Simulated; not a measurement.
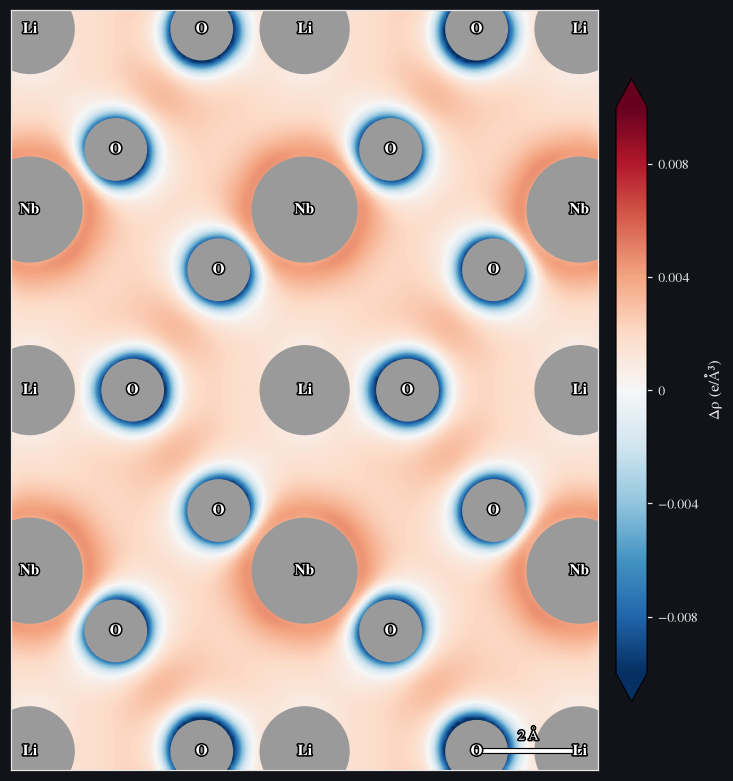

LiNbO$_{3}$: difference of two self-consistent densities at the same geometry, ρ(PBEsol) − ρ(PBE), on the (100) plane of the conventional cell. Grey discs cover the cores, where the PAW densities can't be compared. Cores are masked to 0.8 Å (Li), 1.0 Å (Nb) and 0.6 Å (O).

Space group R-3c.

Both runs: unnamed code, scalar-relativistic, plane waves and PAW, same cutoff, k-points and PAW files (made with PBE).

**What differs between the two levels of theory?**

Against PBE, and outside the masked cores, the largest gain lies at the edge of the masked core of Nb, and the largest loss lies at the edge of the masked core of O.
- Bader charges are Li +0.90, Nb +2.80 and O −1.23 e with PBE and Li +0.90, Nb +2.78 and O −1.22 e with PBEsol.
- At this volume the pressure is 10 GPa with PBE and 4 GPa with PBEsol.
- The gap on the mesh is 2.68 eV with PBE and 2.64 eV with PBEsol.

Run times: 26 s (PBEsol) and 26 s (base cell), on 2 threads of Intel(R) Xeon(R) 6975P-C (Granite Rapids) (shared host).
